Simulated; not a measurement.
## Two runs on TaN

System: TaN (P6₃/mmc, 4 atoms in the cell).
Method of run 1: Kohn-Sham DFT of a periodic cell, PBE, built-in PAW, no spin polarisation.

The structure derives from an entry of the Crystallography Open Database. Text and figures count atoms from 1; the logs count them from 0 in places.

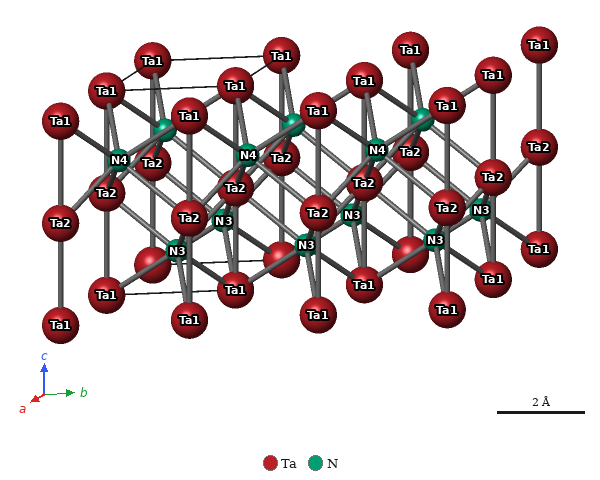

**Figure 1.** The input geometry (ball-and-stick view of the cell of the calculation, repeated 2 × 3 × 1, seen slightly off an axis; atoms are numbered from 1 in the order of the input). Near neighbours in the crystal (not all of them lie inside the picture): Ta has 6 N at 2.13 Å and 2 Ta at 2.44 Å; N has 6 Ta at 2.13 Å.

## Input file, run 1
```yaml
crystal:
  lattice:
    - [3.0275448354, 0.0, 0.0]
    - [-1.5137724177, 2.6219307443, 0.0]
    - [0.0, 0.0, 4.8849920755]
  atoms:
    - { symbol: Ta, position: [0.0, 0.0, 0.0] }
    - { symbol: Ta, position: [0.0, 0.0, 0.5] }
    - { symbol: "N", position: [0.3333333333, 0.6666666667, 0.25] }
    - { symbol: "N", position: [0.6666666667, 0.3333333333, 0.75] }
hamiltonian:
  xc: pbe
  pseudopotentials: { kind: paw }
kpoints:
  mp_grid: { grid: [10, 10, 6] }
scf:
  occupations: { method: fermi_dirac, width: 0.05 }
output:
  forces: true
  stress: true
  eigenvalues: true
```

Command:
```bash
dft run input.yaml --threads 2 --pin off --max-ram 5632MiB --backend cpu --events-out ev --progress --plain --runs-dir out
```

Hardware: 2 threads of Intel Xeon @ 2.50GHz (Skylake/Cascade Lake), 189 GiB of memory available, shared host.

## Output, shortened to warnings, some set-up lines, iterations and results (run 1)
```
Basis set: ecut = 420 eV, 725 PW (Γ), exchange–correlation on 48×48×72 points (8 copies of the dense FFT grid, shifted against one another)
Symmetry: 24 space group operations
k-points: 56 of 600
Initial density: superposition of atomic densities (neutral atoms: chi_scale 0, normalization atom), corrected by the library's trained network
[...]
SCF iter   1: F=—  HF=-20633.192739 eV  |F-HF|=—  |Δ(HF+E_count)|=         —  Δρ=1.57e-2  dr2=4.44e-2  ethr=1.77e-3  ⟨swp⟩=6.0  Hψ=12466  notcnv=0  defer=8
SCF iter   2: F=—  HF=-20633.185285 eV  |F-HF|=—  |Δ(HF+E_count)|=   7.45e-3  Δρ=9.15e-3  dr2=1.55e-2  ethr=1.23e-4  ⟨swp⟩=1.0  Hψ=1905  notcnv=0  defer=43
SCF iter   3: F=—  HF=-20633.181807 eV  |F-HF|=—  |Δ(HF+E_count)|=   3.48e-3  Δρ=5.77e-4  dr2=4.15e-5  ethr=4.31e-5  ⟨swp⟩=2.5  Hψ=2205  notcnv=0  defer=43
SCF iter   4: F=—  HF=-20633.181850 eV  |F-HF|=—  |Δ(HF+E_count)|=   4.34e-5  Δρ=8.12e-5  dr2=1.65e-6  ethr=1.15e-7  ⟨swp⟩=2.3  Hψ=2141  notcnv=0  defer=43
SCF iter   5: F=-20633.181851 eV  HF=-20633.181851 eV  |F-HF|=7.48e-9  |Δ(HF+E_count)|=   2.06e-7  Δρ=1.77e-5  dr2=9.24e-8  ethr=4.58e-9  ⟨swp⟩=2.6  Hψ=1953  notcnv=0  …
SCF iter   6: F=-20633.181851 eV  HF=-20633.181851 eV  |F-HF|=2.07e-10  |Δ(HF+E_count)|=   6.70e-9  Δρ=2.99e-6  dr2=2.54e-9  ethr=2.57e-10  ⟨swp⟩=6.0  Hψ=5771  notcnv=0
SCF 1 converged in 6 iterations: F = -20633.181851 eV  dr2 = 2.54e-9
SCF converged after 6 iterations
Free energy (F): -20633.181851 eV
Harris-Foulkes:  -20633.181851 eV  (|F-HF|=2.07e-10)
Internal energy: -20633.165286 eV  (E = F + TS)
E sigma→0 (E₀):  -20633.173568 eV
Entropy (-TS):   -0.016565 eV (-4.141 meV/atom)
Fermi energy:    23.414389 eV
--- Per-component energies (eV) ---
  E_band       = -16.664272
  E_kinetic    = 1025.484563
  E_local      = -1123.039151  (includes V_loc(G=0)·N_el)
  E_nonlocal   = 126.108263
  E_hartree    = 399.219419
  E_xc         = -566.373448
  E_vxc        = -573.330930  (∫ρ·V_xc dr)
  E_paw        = -17052.840876  (= ΣΔE_a)
  E_vpaw       = -270.325827  (= ΣTr[D̂ρ^β])
  E_aug_tail   = 0.000616  (compensation charges beyond the density's cutoff)
  E_ewald      = -3441.724672
  E_smearing   = -0.016565  (= −TS)
  E_closure    = -0.000000  (closes the sum)
  Σ components = -20633.181851   (vs F -20633.181851, Δ=0.00e0)
--- Forces (eV/Å), atoms counted from 1 ---
  atom   1  Ta     0.00000000    -0.00000000     0.00000000
  atom   2  Ta     0.00000000    -0.00000000     0.00000000
  atom   3  N      0.00000000    -0.00000000     0.00000000
  atom   4  N      0.00000000     0.00000000     0.00000000
  max |Σ_I F_I| component: 1.58e-30 eV/Å
--- Stress (GPa, compression-positive) ---
       41.484097       0.000000       0.000000
        0.000000      41.484097       0.000000
        0.000000       0.000000     129.086250
  P = ⅓ Tr σ = 70.6848 GPa (706.848 kbar)
```

For run 2 the input was changed thus:
```diff
-    - [3.0275448354, 0.0, 0.0]
-    - [-1.5137724177, 2.6219307443, 0.0]
-    - [0.0, 0.0, 4.8849920755]
+    - [3.0881117271, 0.0, 0.0]
+    - [-1.5440558635, 2.6743832112, 0.0]
+    - [0.0, 0.0, 4.9827177251]
```

What does this change do to the results?

With the same functional and potentials, run 2 lies 202.2 meV per atom lower. The pressure goes from 70.68 to 39.96 GPa. The volume per atom goes from 9.69 to 10.29 Å³. The cell is scaled evenly with the atoms at fixed fractional positions, so −ΔP/Δ ln V estimates the bulk modulus midway between the two volumes: about 520 GPa. The number of SCF iterations is the same. The plane waves at Γ go from 725 to 785.

## Output, shortened to warnings, some set-up lines, iterations and results (run 2)
```
Basis set: ecut = 420 eV, 785 PW (Γ), exchange–correlation on 48×48×72 points (8 copies of the dense FFT grid, shifted against one another)
Symmetry: 24 space group operations
k-points: 56 of 600
Initial density: superposition of atomic densities (neutral atoms: chi_scale 0, normalization atom), corrected by the library's trained network
[...]
SCF iter   1: F=—  HF=-20634.000493 eV  |F-HF|=—  |Δ(HF+E_count)|=         —  Δρ=1.40e-2  dr2=3.92e-2  ethr=1.77e-3  ⟨swp⟩=6.0  Hψ=12393  notcnv=0  defer=8
SCF iter   2: F=—  HF=-20633.993742 eV  |F-HF|=—  |Δ(HF+E_count)|=   6.75e-3  Δρ=8.08e-3  dr2=1.33e-2  ethr=1.09e-4  ⟨swp⟩=1.1  Hψ=1910  notcnv=0  defer=26
SCF iter   3: F=—  HF=-20633.990731 eV  |F-HF|=—  |Δ(HF+E_count)|=   3.01e-3  Δρ=5.23e-4  dr2=3.66e-5  ethr=3.71e-5  ⟨swp⟩=2.4  Hψ=2128  notcnv=0  defer=26
SCF iter   4: F=—  HF=-20633.990785 eV  |F-HF|=—  |Δ(HF+E_count)|=   5.41e-5  Δρ=7.19e-5  dr2=9.98e-7  ethr=1.02e-7  ⟨swp⟩=2.2  Hψ=2117  notcnv=0  defer=26
SCF iter   5: F=-20633.990785 eV  HF=-20633.990785 eV  |F-HF|=6.90e-9  |Δ(HF+E_count)|=   2.50e-7  Δρ=1.27e-5  dr2=5.19e-8  ethr=2.77e-9  ⟨swp⟩=2.4  Hψ=1960  notcnv=0  …
SCF iter   6: F=-20633.990785 eV  HF=-20633.990785 eV  |F-HF|=1.67e-10  |Δ(HF+E_count)|=   4.03e-9  Δρ=2.22e-6  dr2=1.66e-9  ethr=1.44e-10  ⟨swp⟩=6.0  Hψ=5543  notcnv=0
SCF 1 converged in 6 iterations: F = -20633.990785 eV  dr2 = 1.66e-9
SCF converged after 6 iterations
Free energy (F): -20633.990785 eV
Harris-Foulkes:  -20633.990785 eV  (|F-HF|=1.67e-10)
Internal energy: -20633.972594 eV  (E = F + TS)
E sigma→0 (E₀):  -20633.981690 eV
Entropy (-TS):   -0.018191 eV (-4.548 meV/atom)
Fermi energy:    21.980861 eV
--- Per-component energies (eV) ---
  E_band       = -64.040788
  E_kinetic    = 1014.994167
  E_local      = -1202.829692  (includes V_loc(G=0)·N_el)
  E_nonlocal   = 123.782628
  E_hartree    = 418.915289
  E_xc         = -563.522564
  E_vxc        = -569.557728  (∫ρ·V_xc dr)
  E_paw        = -17051.090604  (= ΣΔE_a)
  E_vpaw       = -268.261061  (= ΣTr[D̂ρ^β])
  E_aug_tail   = 0.000579  (compensation charges beyond the density's cutoff)
  E_ewald      = -3374.222397
  E_smearing   = -0.018191  (= −TS)
  E_closure    = 0.000000  (closes the sum)
  Σ components = -20633.990785   (vs F -20633.990785, Δ=0.00e0)
--- Forces (eV/Å), atoms counted from 1 ---
  atom   1  Ta     0.00000000    -0.00000000    -0.00000000
  atom   2  Ta     0.00000000     0.00000000     0.00000000
  atom   3  N     -0.00000000     0.00000000     0.00000000
  atom   4  N      0.00000000    -0.00000000    -0.00000000
  max |Σ_I F_I| component: 3.70e-17 eV/Å
--- Stress (GPa, compression-positive) ---
       15.799486       0.000000       0.000000
        0.000000      15.799486      -0.000000
        0.000000      -0.000000      88.279350
  P = ⅓ Tr σ = 39.9594 GPa (399.594 kbar)
```

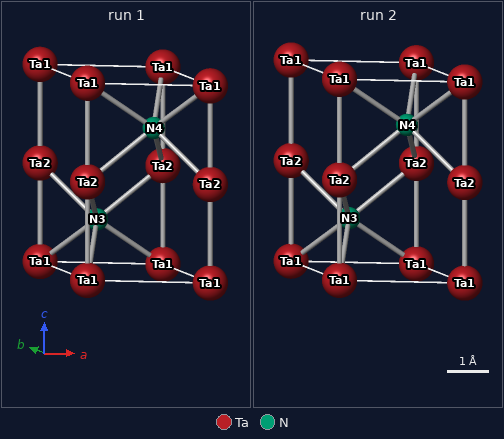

**Figure 2.** The two input geometries at one scale (ball-and-stick view of the cell of the calculation, seen slightly off an axis). The atoms keep their places relative to the cell (all moves are under 0.005 Å). The drawn cell changes as follows: a = b 3.028 → 3.088 Å (+2.0 %), c 4.885 → 4.983 Å (+2.0 %); the volume changes by +6.1 %. Among the contacts that change: Ta1–Ta2 2.442 → 2.491 Å, Ta1–N3 2.132 → 2.175 Å.

## The two runs side by side

| quantity | run 1 | run 2 |
| --- | --- | --- |
| outcome | converged | converged |
| free energy per atom (eV) | −5158.2955 | −5158.4977 |
| energy per atom, smearing taken to zero (eV) | −5158.2934 | −5158.4954 |
| gap on the mesh (eV) | 0.00 | 0.00 |
| pressure (GPa) | 70.68 | 39.96 |
| volume per atom (Å³) | 9.69 | 10.29 |
| largest force (eV/Å) | 0.000 | 0.000 |
| SCF iterations | 6 | 6 |
| irreducible k-points | 56 | 56 |
| plane waves at Γ | 725 | 785 |
| wall time (shared host) | 3.4 s | 3.6 s |

For both runs: Spin–orbit coupling is left out, which matters for Ta.
